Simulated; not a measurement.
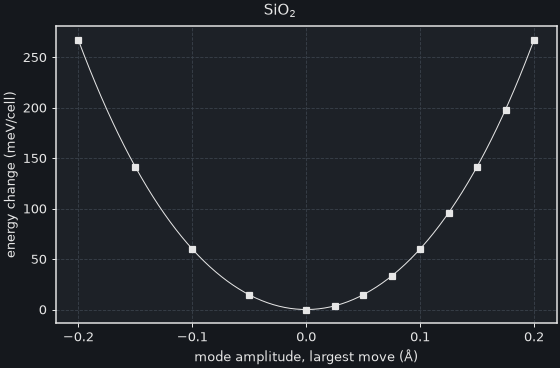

The picture above shows the energy change against mode amplitude for SiO₂, space group P4_2/mnm (No. 136).

Starting cell:
```yaml
crystal:
  lattice:
    - [4.23612, 0.00000, 0.00000]
    - [0.00000, 4.23612, 0.00000]
    - [0.00000, 0.00000, 2.69048]
  atoms:
    - { symbol: Si, position: [0.50000, 0.50000, 0.50000] }
    - { symbol: Si, position: [0.00000, 0.00000, 0.00000] }
    - { symbol: O, position: [0.69302, 0.69302, 0.00000] }
    - { symbol: O, position: [0.19302, 0.80698, 0.50000] }
    - { symbol: O, position: [0.30698, 0.30698, 0.00000] }
    - { symbol: O, position: [0.80698, 0.19302, 0.50000] }
```

Displacement pattern for amplitude 1 (x, y, z for each atom, in the order of the cell):
```csv
atom,x,y,z
Si1,0.00,0.00,0.00
Si2,0.00,0.00,0.00
O3,0.71,-0.71,0.00
O4,0.71,0.71,0.00
O5,-0.71,0.71,0.00
O6,-0.71,-0.71,0.00
```

How it was computed, with an electronic-structure code: a normal mode of the cell frozen into a crystal at growing amplitude, by plane-wave density functional theory with PAW datasets, free energies less that of the undisturbed cell, pressure positive in compression; scalar-relativistic. Level: PBE, no spin polarisation.

- wave cutoff: 420 eV
- k mesh: 6×6×8
- occupations: Gaussian
- smearing width: 0.05 eV
- k shift: (0, 0, 0) (mesh steps)
- start: relaxed

The points at mode amplitude −0.15, −0.05, 0.1 and 0.2 follow from computed ones by symmetry.

From this curve and the settings, what does the calculation give for the force along the mode, pressure and gap on the k mesh at the same points?

The force along the mode falls from 3.03 eV/Å at mode amplitude −0.200 Å to −3.03 eV/Å at 0.200 Å, and changes sign near 0.000 Å. The pressure goes from −2.893 GPa at mode amplitude −0.200 Å to −2.893 GPa at 0.200 Å, not monotonically, with a high of 0.002 GPa at 0.000 Å. The gap on the k mesh stays open and runs from 5.179 eV at mode amplitude −0.200 Å to 5.179 eV at 0.200 Å, with its least value, 5.040 eV, at 0.000 Å.

| mode amplitude, largest move (Å) | force along the mode (eV/Å) | pressure (GPa) | gap on the k mesh (eV) |
| --- | --- | --- | --- |
| −0.200 | 3.03 | −2.893 | 5.179 |
| −0.150 | 2.04 | −1.714 | 5.131 |
| −0.100 | 1.25 | −0.790 | 5.083 |
| −0.050 | 0.59 | −0.201 | 5.051 |
| 0.000 | 0.00 | 0.002 | 5.040 |
| 0.025 | −0.29 | −0.049 | 5.043 |
| 0.050 | −0.59 | −0.201 | 5.051 |
| 0.075 | −0.90 | −0.450 | 5.065 |
| 0.100 | −1.25 | −0.790 | 5.083 |
| 0.125 | −1.62 | −1.214 | 5.105 |
| 0.150 | −2.04 | −1.714 | 5.131 |
| 0.175 | −2.51 | −2.278 | 5.158 |
| 0.200 | −3.03 | −2.893 | 5.179 |

Run times: 9 of the runs behind this (PBE single point; inputs of 6 atoms) took 0.71 to 10 s of wall time each (median 0.75 s), on 1 to 2 threads of AMD EPYC 7571 or AMD EPYC 9R45 (Zen 5). Launch command of the longest: `dft run input.yaml --threads 1 --pin off --max-ram 2560MiB --backend cpu --events-out ev --progress --plain --runs-dir out`. The hosts were shared, so the times are rough. The program was a development build.
